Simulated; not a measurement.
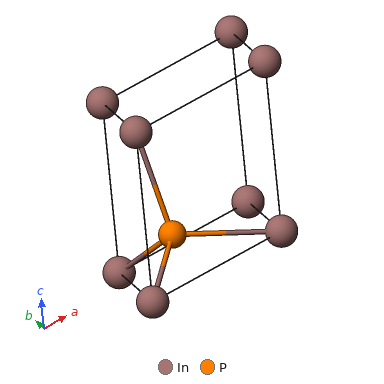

System: substitution (removed In, added Ga) in InP. The picture shows the cell.

Structure:
```
CELL_PARAMETERS angstrom
0.00000 2.97990 2.97990
2.97990 0.00000 2.97990
2.97990 2.97990 0.00000
ATOMIC_POSITIONS crystal
In 0.00000 0.00000 0.00000
P 0.25000 0.25000 0.25000
```

Input of one of the runs behind the figure:
```
crystal:
  lattice:
    - [0.0, 0.0, -5.9597880294]
    - [0.0, -5.9597880294, 0.0]
    - [-5.9597880294, 0.0, 0.0]
  atoms:
    - { symbol: Ga, position: [1.0, 1.0, 1.0], spin: 0.2 }
    - { symbol: In, position: [0.0, 0.5, 0.5] }
    - { symbol: In, position: [0.5, 0.0, 0.5] }
    - { symbol: In, position: [0.5, 0.5, 1.0] }
    - { symbol: P, position: [0.2393690462, 0.2393690462, 0.7606309538], spin: 0.2 }
    - { symbol: P, position: [0.2393690462, 0.7606309538, 0.2393690462], spin: 0.2 }
    - { symbol: P, position: [0.7606309538, 0.2393690462, 0.2393690462], spin: 0.2 }
    - { symbol: P, position: [0.7606309538, 0.7606309538, 0.7606309538], spin: 0.2 }
  host:
    lattice:
      - [0.0, 2.9798940147, 2.9798940147]
      - [2.9798940147, 0.0, 2.9798940147]
      - [2.9798940147, 2.9798940147, 0.0]
    atoms:
      - { symbol: In, position: [0.0, 0.0, 0.0] }
      - { symbol: P, position: [0.25, 0.25, 0.25] }
total_charge: -1
basis:
  ecutwfc: 420
  xc_grid: 2
kpoints:
  mp_grid: { grid: [3, 3, 3], shift: [0.0, 0.0, 0.0] }
hamiltonian:
  xc: pbe
scf:
  occupations: { method: gaussian, width: 0.02 }
output:
  forces: true
  stress: false
  eigenvalues: true
  populations: true
  charged_corrections:
    defect_position: [1.0, 1.0, 1.0]
    epsilon: [[15.0794, 0.0, 0.0], [0.0, 15.0794, 0.0], [0.0, 0.0, 15.0794]]
  write_density: true
  write_potential: true
  elf: true
  volumetric_format: npy
magnetization:
  spin_polarized: true
relax:
  adjacent_minimum: "off"
  f_tol: 0.025
  max_steps: 45
```

Launched with:
```bash
dft run input.yaml --threads 4 --pin off --max-ram 8192MiB --backend cpu --events-out ev --progress --plain --runs-dir out
```

How it was computed, with an electronic-structure code: charge states of a point defect in a periodic supercell, each relaxed, energies over the elements' standard states with the Fermi level at the host's valence band top, point-charge and potential alignment terms added, no band filling term, levels over that top; plane waves with PAW datasets; energies extrapolated to zero smearing. Level: PBE, allowed.

host atoms in supercell 8; wave cutoff 420 eV; k mesh 3×3×3; occupations Gaussian; smearing width 0.02 eV; k shift (0, 0, 0) (mesh steps); start displacement 0 Å; defect kind substitution; removed element In; added element Ga; defect place (0, 0, 0) (fraction of the host cell vector); host gap 0.442 eV; static dielectric xx yy zz (15.08, 15.08, 15.08).

Describe the result: the formation energy of each charge state against the Fermi level.

Of the charges run, 0 is the lowest at every Fermi level in the gap, so no transition level between them lies inside it. Of the charges run, the lowest is 0 at the valence band top, 0 at mid-gap and 0 at the conduction band bottom, 0.44 eV higher. With the Fermi level at mid-gap the formation energy is −0.1 eV against the elements' standard states.

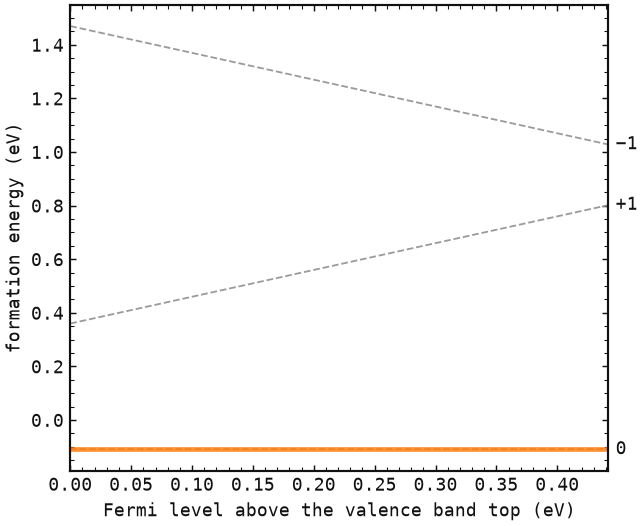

The thick line follows the lowest charge state; the axis spans the host's computed gap.

Limits of the calculation: a crossing between the sampled k points may be missed; charged cell in a neutralising background; coarse k mesh; fractional moment from partly filled bands; narrow smearing for a metal; odd k mesh can miss points on the zone edge; potential alignment in doubt; small supercell; starting moments lost; symmetry that the supercell leaves at the site kept.

Wall-clock times with 8 atoms in the input: PBE single point, 0.76 s; PBE relaxation (3 runs), 2.7 to 5 s each. They ran on 4 threads of Intel Xeon 6975P-C (Granite Rapids). The times give a sense of scale, and aren't a controlled comparison. The machines were shared, and the program was a development build.
